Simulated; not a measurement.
AlIr

The calculation's input:

```
crystal:
  lattice:
    - [2.99455485, 0.0, 0.0]
    - [0.0, 2.99455485, 0.0]
    - [0.0, 0.0, 2.99455485]
  atoms:
    - { symbol: Ir, position: [0.513149, 0.503539, 0.486059] }
    - { symbol: Al, position: [0.013663, -0.000396, 0.000451] }
hamiltonian:
  xc: pbesol
  pseudopotentials: { kind: paw }
kpoints:
  mp_grid: { grid: [9, 9, 9] }
scf:
  occupations: { method: fermi_dirac, width: 0.05 }
output:
  forces: true
  stress: true
  eigenvalues: true
  write_density: true
  write_potential: true
  elf: true
  volumetric_format: npy
```

Command:

```sh
dft run input.yaml --threads 2 --pin off --max-ram 5632MiB --backend cpu --events-out ev --progress --plain --runs-dir out
```

Below, planes, directions and counts refer to the conventional cell (a = 2.99 Å, b = 2.99 Å, c = 2.99 Å, α = 90.00°, β = 90.00°, γ = 90.00°).

Space group Pm (the run itself found P1); a structure from a database of computed crystals, not necessarily the ambient phase; changed on purpose from its base cell (atoms moved at random by about 0.05 A); not relaxed (largest force 0.3 eV/Å).

All numbers below come from Kohn-Sham DFT of a periodic cell, PBEsol, built-in PAW.

### What can the converged valence pseudo-density and electron localisation function tell about the bonding?

Al–Ir (2.56 Å): the density is about 0.43 e/Å³ at the midpoint; the ELF is about 0.45 at the midpoint.
Al–Ir (2.63 Å): ρ is about 0.38 e/Å³ halfway; the ELF is about 0.45 at the midpoint.

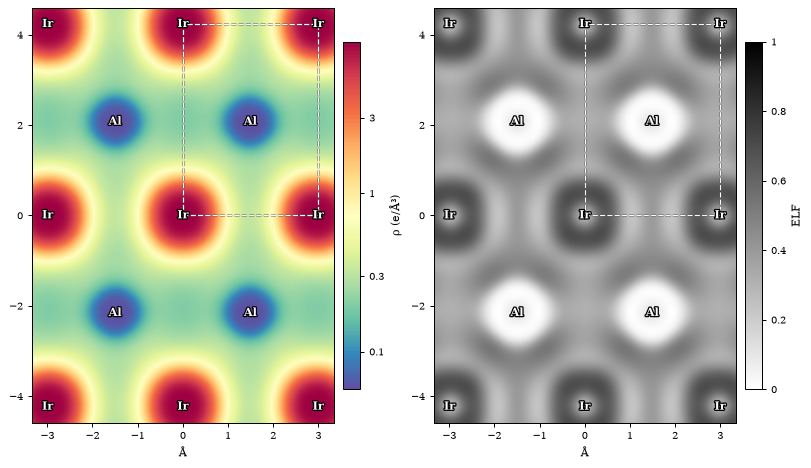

Computed valence pseudo-density and electron localisation function on the (101) plane of the conventional cell, in this order. 

Core electrons are frozen (PAW), and the valence fields are smoothed inside the atomic spheres.
